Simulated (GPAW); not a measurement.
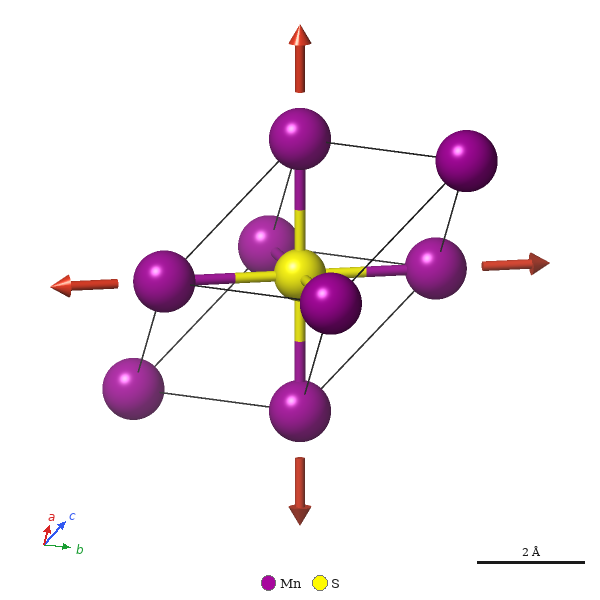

MnS, rock salt (NaCl type), space group Fm-3m (No. 225). The run's cell of 2 atoms is drawn unstrained, with atoms on its boundary repeated; the arrows mark the Cartesian directions x and y, along which it is stretched or compressed while the other dimension is held. The atoms keep their fractional positions. The cell is a structure as deposited in the Crystallography Open Database.

Alike in all runs: GPAW 26.7.0; functional PBEsol; potentials PAW data sets generated in the run's folder for this functional; cutoff 600 eV; k mesh 9 × 9 × 9 on the run's cell of 2 atoms; occupations fermi-dirac, width 0.05 eV; collinear spin, ferromagnetic start; no spin-orbit coupling. Stress is positive in compression, averaged over the directions named.

| strain (%) | ΔE (meV/atom) | stress along x/y (GPa) | stress across, z (GPa) |
| --- | --- | --- | --- |
| −4 | -42.2 | -2.78 | -5.85 |
| −2 | -26.3 | -5.14 | -6.26 |
| −1 | -14.3 | -6.17 | -6.70 |
| 0 | 0.0 | -7.20 | -7.20 |
| +1 | ? | ? | ? |
| +2 | 35.8 | -9.02 | -8.26 |
| +4 | 79.4 | -10.26 | -9.28 |

Q: How stiff is the crystal along the strain, and what belongs in the row left out?

A: The slope at zero strain is -94 GPa per unit strain, so the clamped-ion biaxial stiffness at fixed height (C11 + C12 in these axes where the plane is isotropic) is about 94 GPa. The fit puts the stress at +1 % at -8.11 GPa. The run gave -8.16 GPa along, -7.75 GPa across and ΔE = 16.8 meV/atom.

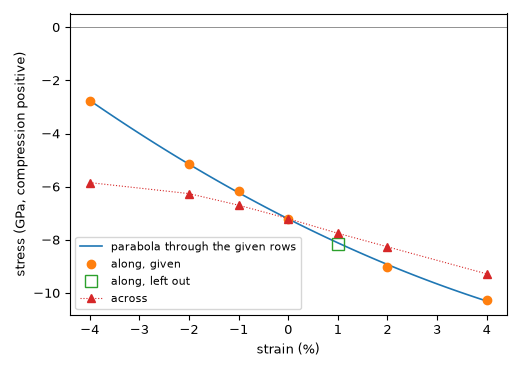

Stress against strain.

Caveat: the density grid can change from cell to cell, which puts small steps into energies and stress; a cell with one magnetic atom can't hold antiferromagnetic order, which such compounds often take; the slope belongs to a cell under 7 GPa of tension, not to the crystal at rest.

Cost: 7 timed runs behind this (PBEsol single point; inputs of 2 atoms) needed 43 to 94 s of wall time each (median 87 s), on one thread of Arm Neoverse V1. The hosts were shared, so the times are rough.
